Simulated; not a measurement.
# BiAu2 (Maldonite) (Fd-3m): relaxation of cell and atoms with PBEsol

Aim: the relaxation of cell and atoms of BiAu2 (Maldonite) with PBEsol.

All numbers are computed with an electronic-structure code; they aren't measurements. Logs are shortened: lines on timing, memory, paths and dates and some standing lists are left out, and cuts for length are marked.

## Step 1: Starting point

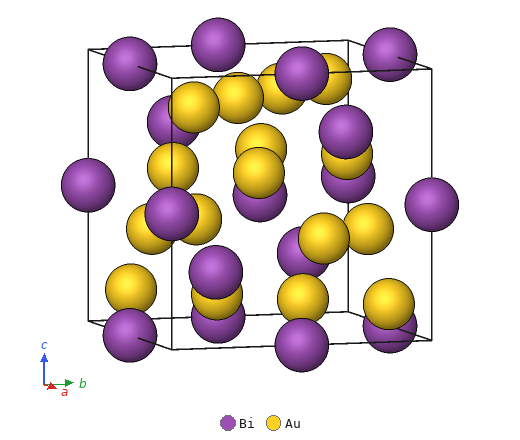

The structure, seen slightly off an axis (bismuth purple, gold amber).

## Step 2: Relaxation of cell and atoms, PBEsol

File input.yaml:

```yaml
crystal:
  lattice:
    - [0.0, 3.971, 3.971]
    - [3.971, 0.0, 3.971]
    - [3.971, 3.971, 0.0]
  atoms:
    - { symbol: Bi, position: [0.75, 0.75, 0.75] }
    - { symbol: Bi, position: [0.5, 0.5, 0.5] }
    - { symbol: Au, position: [0.125, 0.625, 0.125] }
    - { symbol: Au, position: [0.125, 0.125, 0.625] }
    - { symbol: Au, position: [0.625, 0.125, 0.125] }
    - { symbol: Au, position: [0.125, 0.125, 0.125] }
hamiltonian:
  xc: pbesol
  pseudopotentials: { kind: paw }
kpoints:
  mp_grid: { grid: [6, 6, 6] }
scf:
  occupations: { method: fermi_dirac, width: 0.05 }
output:
  forces: true
  stress: true
  eigenvalues: true
relax:
  f_tol: 0.01
  max_steps: 40
  cell: { stress_tol: 0.05 }
```

Potentials or basis: built-in PAW.

Command:

```bash
dft run input.yaml --threads 2 --pin off --max-ram 5632MiB --backend cpu --events-out ev --progress --plain --runs-dir out
```

What it wrote:

```text
Warning: RAYON_NUM_THREADS=2 ignored (pool sized by the plan → 2); use --threads N
Engine: dft, x86_64-unknown-linux-gnu
Pseudopotentials: kind: paw
Pseudopotential: Bi, paw, valence charge 15, recommended cutoff 420 eV (normal), Bi.paw
Pseudopotential: Au, paw, valence charge 19, recommended cutoff 420 eV (normal), Au.paw
Functional definition: PBEsol
  exchange = pbesol_x
  correlation = pbesol_c
Crystal: 6 atoms, lattice volume = 125.236 Å³
Basis set: ecut = 420 eV, 2445 PW (Γ), exchange–correlation on 80×80×80 points (8 copies of the dense FFT grid, shifted against one another)
Bands: 64, of which v1, the nominal top of the filled ones, is band 53 counted from 1 (52 counted from 0)
Symmetry: 48 space group operations
Space group: Fd-3m (ITA 227), of the structure as read, at distance tolerance 5.0e-5 Å
k-points: 16 of 216
Non-local potential: Bi, projectors of the file, l = 0: 2, l = 1: 2, l = 2: 2, l = 3: 2
Non-local potential: Au, projectors of the file, l = 0: 3, l = 1: 2, l = 2: 2, l = 3: 1
PAW form: soft (Blöchl's): semilocal exchange-correlation on the pseudo side does not see the compensation charge
PAW frozen core: Bi, regenerated for the run's functional, and the local potential with it (the file was generated under x = pbe(κ = 0.804, μ = 0.2195149727645171), c = pbe(β = 0.06672455060314922))
PAW frozen core: Au, regenerated for the run's functional, and the local potential with it (the file was generated under x = pbe(κ = 0.804, μ = 0.2195149727645171), c = pbe(β = 0.06672455060314922))
PAW one-centre angular grid: Bi, 590 points (default); XC on 64 Gauss nodes
PAW one-centre angular grid: Au, 590 points (default); XC on 64 Gauss nodes
Initial density: superposition of atomic densities (neutral atoms: chi_scale 0, normalization atom), corrected by the library's trained network
Initial wavefunctions: pseudopotential atomic-orbital guess
Functional: x = pbesol(κ = 0.804, μ = 0.12345679012345678), c = pbesol(β = 0.046)
SCF iter   1: F=—  HF=-76512.757054 eV  |F-HF|=—  |Δ(HF+E_count)|=         —  Δρ=5.30e-3  dr2=3.03e-2  ethr=1.77e-3  ⟨swp⟩=5.9  Hψ=3717  notcnv=0  defer=15
[... 62 lines left out ...]
  E_vpaw       = -2027.327194  (= ΣTr[D̂ρ^β])
  E_aug_tail   = 0.004622  (compensation charges beyond the density's cutoff)
  E_ewald      = -13928.026120
  E_core_change = 1.417421  (= ΣΔE_core)
  E_smearing   = -0.016291  (= −TS)
  E_closure    = 0.000000  (closes the sum)
  Σ components = -76512.749072   (vs F -76512.749072, Δ=0.00e0)
--- Forces (eV/Å), atoms counted from 1 ---
  atom   1  Bi    -0.00000000     0.00000000     0.00000000
  atom   2  Bi     0.00000000    -0.00000000    -0.00000000
  atom   3  Au     0.00000000    -0.00000000    -0.00000000
  atom   4  Au     0.00000000    -0.00000000     0.00000000
  atom   5  Au     0.00000000    -0.00000000     0.00000000
  atom   6  Au     0.00000000    -0.00000000     0.00000000
  max |Σ_I F_I| component: 3.70e-17 eV/Å
--- Stress (GPa, compression-positive) ---
       -0.000907      -0.000000      -0.000000
       -0.000000      -0.000907      -0.000000
       -0.000000       0.000000      -0.000907
  P = ⅓ Tr σ = -0.0009 GPa (-0.009 kbar)
--- Band table (eV; the first three rows and the last of 16) ---
  k-point 0: bands = ["-88.5094", "-88.4972", "-88.4972", "-88.4972", "-40.0976", "-39.9617", "-39.9617", "-39.9617", "-39.9175", "-39.9175", "-39.8319", "-39.8319", "-39.8319", "-39.8225", "-39.8225", "-39.8225", "-5.9989", "-5.9989", "-5.9989", "-5.9799", "-5.9799", "-5.9091", "-5.9091", "-5.9027", "-5.9027", "-5.9027", "4.1108", "7.6309", "9.0046", "10.6913", "10.6913", "10.6913", "11.0110", "11.0110", "11.0110", "11.5320", "11.5320", "13.7708", "13.7708", "13.7708", "13.7974", "13.8954", "13.8954", "13.8954", "13.9503", "13.9503", "15.0340", "15.0340", "15.0340", "15.4659", "15.4659", "15.4659", "17.1136", "17.1136", "17.1136", "17.1959", "19.2128", "19.2128", "20.5626", "20.5626", "20.5626", "24.7363", "24.7363", "24.7363"]
  k-point 1: bands = ["-88.5088", "-88.4978", "-88.4972", "-88.4972", "-40.0870", "-39.9592", "-39.9572", "-39.9572", "-39.9148", "-39.9148", "-39.8378", "-39.8378", "-39.8359", "-39.8319", "-39.8239", "-39.8239", "-6.0024", "-6.0024", "-5.9964", "-5.9751", "-5.9751", "-5.9154", "-5.9154", "-5.9056", "-5.8976", "-5.8976", "4.2788", "7.3048", "9.1227", "10.7629", "10.8069", "10.8069", "11.1369", "11.1369", "11.3958", "11.6021", "11.6021", "12.8106", "13.5181", "13.5181", "13.7111", "13.7451", "13.7451", "13.7589", "13.8860", "13.8860", "14.7434", "14.7434", "15.3743", "15.4659", "15.6130", "15.6130", "16.5116", "16.9776", "16.9776", "18.1201", "19.2852", "19.2852", "21.5175", "21.5175", "21.7729", "23.5465", "24.4387", "24.4387"]
  k-point 2: bands = ["-88.5073", "-88.4993", "-88.4972", "-88.4972", "-40.0637", "-39.9489", "-39.9486", "-39.9486", "-39.9038", "-39.9038", "-39.8704", "-39.8566", "-39.8566", "-39.8319", "-39.8248", "-39.8248", "-6.0061", "-6.0061", "-5.9923", "-5.9691", "-5.9691", "-5.9218", "-5.9218", "-5.9107", "-5.8935", "-5.8935", "4.7211", "6.6761", "9.2632", "10.8246", "11.0564", "11.0564", "11.4532", "11.4532", "11.8568", "11.8884", "11.8884", "12.4380", "12.8596", "12.8596", "13.0983", "13.4561", "13.4561", "13.7354", "13.8664", "13.8664", "14.1781", "14.1781", "14.6796", "15.2995", "15.2995", "15.4657", "16.7333", "17.4471", "17.4471", "19.7426", "19.7426", "19.9994", "21.0050", "22.6133", "22.6133", "23.8657", "23.8657", "24.6193"]
  k-point 15: bands = ["-88.5033", "-88.5033", "-88.4972", "-88.4972", "-39.9986", "-39.9986", "-39.9194", "-39.9194", "-39.8939", "-39.8939", "-39.8858", "-39.8858", "-39.8586", "-39.8586", "-39.8357", "-39.8357", "-6.0154", "-6.0154", "-5.9650", "-5.9650", "-5.9454", "-5.9454", "-5.9328", "-5.9328", "-5.8841", "-5.8841", "5.7314", "5.7314", "10.0989", "10.0989", "11.4253", "11.4253", "11.6157", "11.6157", "11.7623", "11.7623", "12.3686", "12.3686", "12.4763", "12.4763", "13.0177", "13.0177", "13.1609", "13.1609", "13.6367", "13.6367", "13.8415", "13.8415", "14.2149", "14.2149", "15.7232", "15.7232", "17.1640", "17.1640", "20.0374", "20.0374", "20.3733", "20.3733", "22.2860", "22.2860", "23.7035", "23.7035", "24.8978", "24.8978"]
--- Relaxed structure (3 steps of the walk, 2 accepted, 1 SCFs on fresh bases) ---
  F+E_penalty+E_count = -76512.74907221 eV   max|allowed force component| = 8.635e-17 eV/Å   (the final SCF, on the basis selected at the relaxed cell)
  cell:  # Å, volume = 125.4020 Å³
    - [1.2738430082238976e-35, 3.972752611309603, 3.972752611309603]
    - [3.972752611309603, -1.1146126321959104e-35, 3.972752611309603]
    - [3.972752611309603, 3.972752611309603, -2.388455640419808e-35]
  atoms:
    - { symbol: Bi, position: [0.75, 0.75, 0.75] }
    - { symbol: Bi, position: [0.5, 0.5, 0.5] }
    - { symbol: Au, position: [0.125, 0.625, 0.125] }
    - { symbol: Au, position: [0.125, 0.125, 0.625] }
    - { symbol: Au, position: [0.625, 0.125, 0.125] }
    - { symbol: Au, position: [0.125, 0.125, 0.125] }
```

It took 8.3 s on 2 threads of Intel Xeon 6975P-C (Granite Rapids), shared host; peak memory 0.53 GiB.

What came out:

- Free energy: -76512.7491 eV
- Relaxed volume: 20.90 Å³/atom
- Relaxed cell: a = 5.618 Å, b = 5.618 Å, c = 5.618 Å, α = 60.00°, β = 60.00°, γ = 60.00°
- Space group after relaxing: Fd-3m (No. 227)
- Energy gained by relaxing: 0.0 meV/atom
- Ionic steps: 3
- Pressure after relaxing: 0.0 GPa
- Band gap on the k mesh: none (metal or under the smearing width)

Final structure:
```
Bi Au
1.0
     0.00000    3.97275    3.97275
     3.97275    0.00000    3.97275
     3.97275    3.97275    0.00000
Bi Au
2 4
Direct
  0.75000 0.75000 0.75000
  0.50000 0.50000 0.50000
  0.12500 0.62500 0.12500
  0.12500 0.12500 0.62500
  0.62500 0.12500 0.12500
  0.12500 0.12500 0.12500
```

Levels at points of the mesh, in eV from the Fermi level:
```tsv
k point	band 51	band 52	band 53	band 54	band 55	band 56
(0.00, 0.00, 0.00)	-1.52	-1.52	0.13	0.13	0.13	0.21
(0.00, 0.00, -0.50)	-1.85	-1.52	0.42	0.74	0.74	2.33
(0.00, -0.50, -0.50)	-1.35	-1.35	1.37	1.37	3.13	3.13
```

Caveat: the plane-wave basis is chosen anew once the cell has moved, so the energies of steps on either side of that aren't comparable; spin-orbit coupling is left out, which moves the levels of the heavy elements. Zero-point motion and thermal expansion aren't in these numbers.
